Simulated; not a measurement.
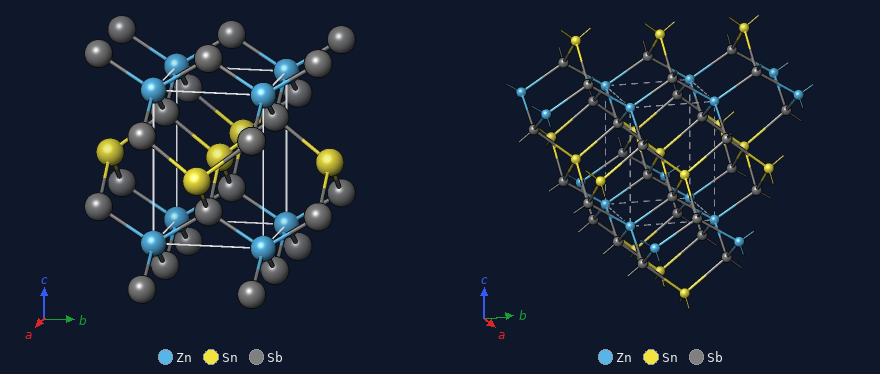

Left: the structure. Right: its underlying net. Nodes are coloured by element. Edges to nodes outside the piece are drawn as stubs.

System ZnSnSb₂ (space group P-4m2, No. 115); source of the atomic positions: the input geometry of an electronic-structure calculation (not necessarily at equilibrium).

Bonds are taken as Sb–Sn below 3.2 Å and Sb–Zn below 3 Å; no other contact counts. Atoms with one bond or none are removed and atoms with two bonds are replaced by edges, until no such atom is left.

The result is a uninodal 4-connected, three-periodic net: Zn, Sn and Sb are 4-connected nodes. It is the dia net, known from diamond, zinc blende and cristobalite. It is a single net, without interpenetration.

```tsv
node	links	point symbol	coordination sequence
Zn, Sn and Sb	4	6^6	4 12 24 42
```

Timing: the PBEsol single point behind this (4 atoms in its input) needed 24 s on 2 threads (processor not recorded). The program was a development build.
